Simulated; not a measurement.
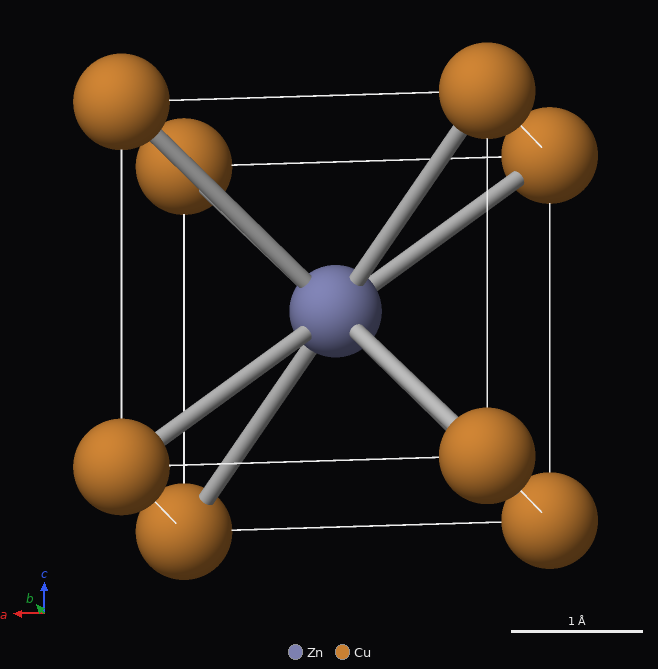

The crystal in a ball-and-stick representation, seen from a general direction. Atoms at the boundary of the conventional unit cell (the box) are drawn once for each face, edge or corner they touch.

Cell parameters: a = 2.849 Å, b = 2.849 Å, c = 2.849 Å, α = 90.00°, β = 90.00°, γ = 90.00°.

Pairs joined by sticks: Cu–Zn up to 2.76 Å (cut-off distances).

Formula?

Answer. ZnCu. The cell holds 1 Zn, 1 Cu, counting shared atoms by their share.

What space-group symmetry does the structure have?

Answer. Pm-3m (No. 221), with Zn on 1b and Cu on 1a.

Structure type?

Answer. Caesium chloride (CsCl, B2) type.

What kind of network do the bonds form?

Answer. The bonds build a three-dimensional framework.

The cell started as a structure as deposited in the Crystallography Open Database. The cell was then strained or its atoms displaced on purpose. It was run through an electronic-structure code as a DFT input.

At this level of theory the cell isn't at rest (compressed, at 10 GPa), so its distances can differ from those at equilibrium, the more so the softer the solid.

Time and hardware: a run of the PBEsol single point behind this (2 atoms in its input) took 1.6 s of wall time on one thread of Intel Xeon 6975P-C (Granite Rapids), with a peak memory of 0.37 GiB. The host was shared, and the program was a development build.
